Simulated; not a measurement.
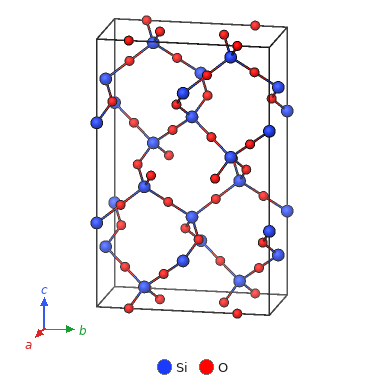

System: SiO₂, space group Fddd (No. 70). The picture shows the conventional cell.

Starting cell:
```
CELL_PARAMETERS angstrom
0.00000 4.69873 7.34186
2.34720 0.00000 7.34186
2.34720 4.69873 0.00000
ATOMIC_POSITIONS crystal
Si 0.56308 0.56308 0.93692
Si 0.31308 0.31308 0.68692
Si 0.68692 0.68692 0.31308
Si 0.93692 0.93692 0.56308
O 0.62500 0.12500 0.62500
O 0.62500 0.62500 0.12500
O 0.62500 0.62500 0.62500
O 0.12500 0.62500 0.62500
O 0.18564 0.81436 0.18564
O 0.81436 0.18564 0.81436
O 0.43564 0.06436 0.43564
O 0.06436 0.43564 0.06436
```

Computed with an electronic-structure code: third-order Birch-Murnaghan fit to density functional energies at scaled volumes of the given relaxed cell, shape and atoms relaxed at each volume (as far as symmetry leaves them free); energies count from the fitted minimum; plane waves with PAW datasets, Γ-centred k mesh. Level: LDA, no spin polarisation.

- wave cutoff: 420 eV
- k mesh: 6×6×6
- occupations: Gaussian
- smearing width: 0.02 eV

Predict the energy above the minimum, pressure and gap on the k mesh against volume. The volume takes the values 11.876, 12.281, 12.686, 13.091, 13.495, 13.900, 14.305, 14.845 Å³/atom.

A third-order Birch–Murnaghan fit gives V0 = 13.49 Å³/atom, B0 = 124 GPa. The energy above the minimum is 85.8 meV/atom at volume 11.876 Å³/atom and 46.8 meV/atom at 14.845 Å³/atom; the lowest computed point is at volume 13.495 Å³/atom (0.0 meV/atom), and no other minimum shows. The pressure falls from 18.15 GPa at volume 11.876 Å³/atom to −10.52 GPa at 14.845 Å³/atom, and changes sign near 13.49 Å³/atom. The gap on the k mesh stays open and runs from 5.735 eV at volume 11.876 Å³/atom to 4.984 eV at 14.845 Å³/atom, with its largest value, 5.787 eV, at 12.281 Å³/atom.

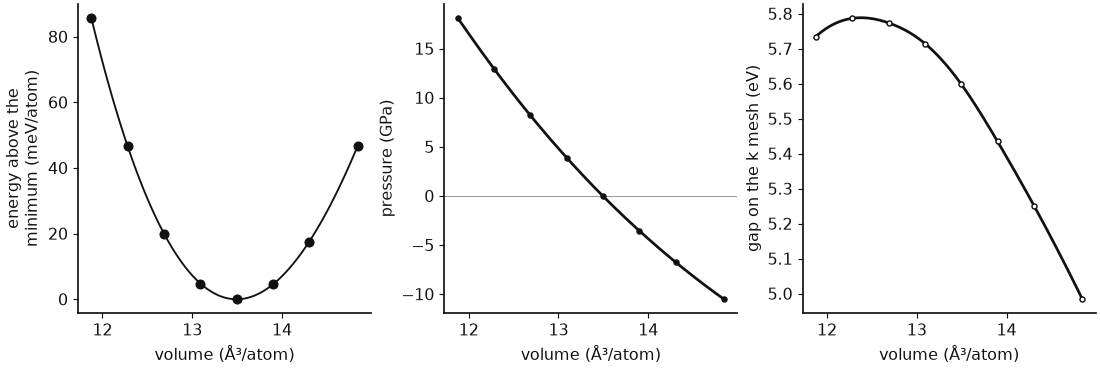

Wall-clock times with 12 atoms in the input, where recorded: LDA cell relaxation, 42 s on 2 threads of virtual AMD Turin (Zen 5); LDA fixed-volume relaxation (7 runs), 66 to 93 s each on 2 threads of Arm Neoverse V2. Launch command: `dft run input.yaml --threads 2 --pin off --max-ram 5120MiB --backend cpu --events-out ev --progress --plain --runs-dir out`. This isn't a like-for-like benchmark. The hosts were shared with other jobs. The program was a development build.
